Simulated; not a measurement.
Here is a crystal structure:

```yaml
crystal:
  lattice:
    - [4.49656, 0.00000, 0.00000]
    - [-2.11030, 5.93220, 0.00000]
    - [0.00000, 0.00000, 25.73626]
  atoms:
    - { symbol: Se, position: [0.60222, 0.31414, 0.28433] }
    - { symbol: Se, position: [0.51024, 0.97587, 0.33179] }
    - { symbol: In, position: [0.10743, 0.45947, 0.35032] }
    - { symbol: In, position: [0.11617, 0.06566, 0.40483] }
    - { symbol: Se, position: [0.80506, 0.64013, 0.42859] }
    - { symbol: Se, position: [0.56198, 0.11644, 0.48145] }
    - { symbol: In, position: [0.21871, 0.69453, 0.50916] }
    - { symbol: In, position: [0.27266, 0.29881, 0.55406] }
    - { symbol: Se, position: [0.92644, 0.88119, 0.58240] }
    - { symbol: Se, position: [0.65283, 0.34890, 0.63881] }
    - { symbol: In, position: [0.41736, 0.88768, 0.65484] }
    - { symbol: In, position: [0.20726, 0.42751, 0.71567] }
```

Q: What crystal do these data define?

A: Its composition is InSe. One cell contains 6 In, 6 Se, 12 atoms in all.

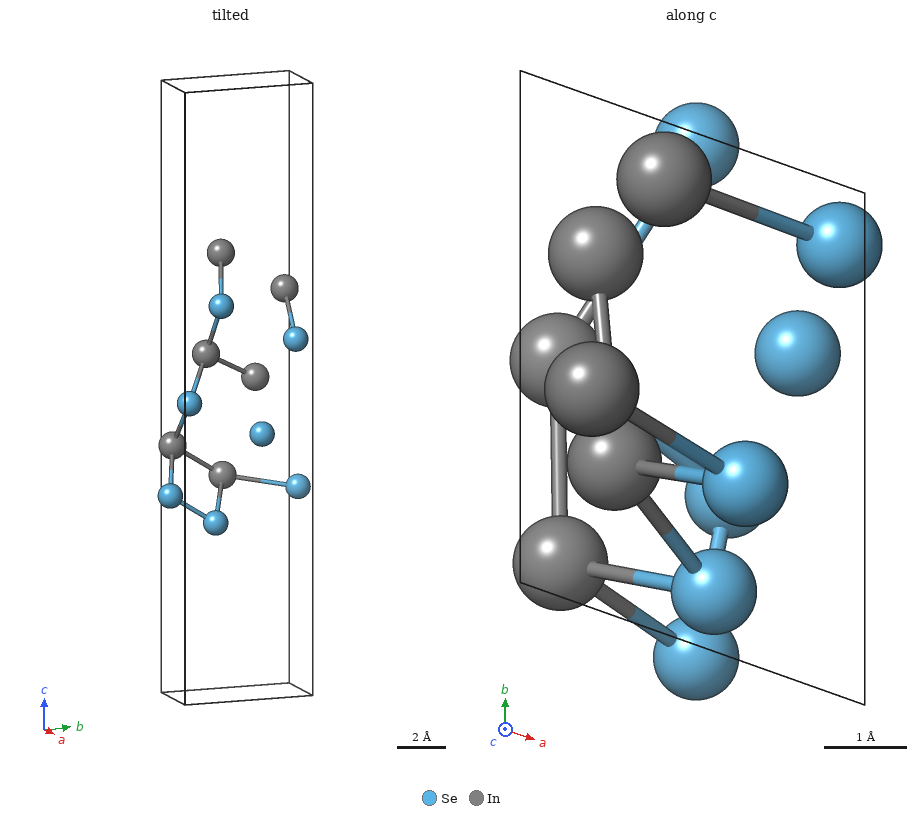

A ball-and-stick rendering, viewed slightly off an axis and along the c axis. Atoms at the boundary of the simulation cell (the box) are drawn once for each face, edge or corner they touch.

The cell started as a structure based on an entry of the Crystallography Open Database, from which, or from its relaxed cell, a slab was cut. The atoms were relaxed in a fixed cell with the program, DFT PBE+D3(BJ), scalar-relativistic, plane waves, PAW.

The PBE+D3(BJ) relaxation behind this (12 atoms in its input) took 37 min on one thread of Intel Xeon Platinum 8488C (Sapphire Rapids), with a peak memory of 1.8 GiB. Launch command: `dft run input.yaml --threads 1 --pin off --max-ram 2560MiB --backend cpu --events-out ev --progress --plain --runs-dir out`. The host was shared with other jobs. The program was a development build.
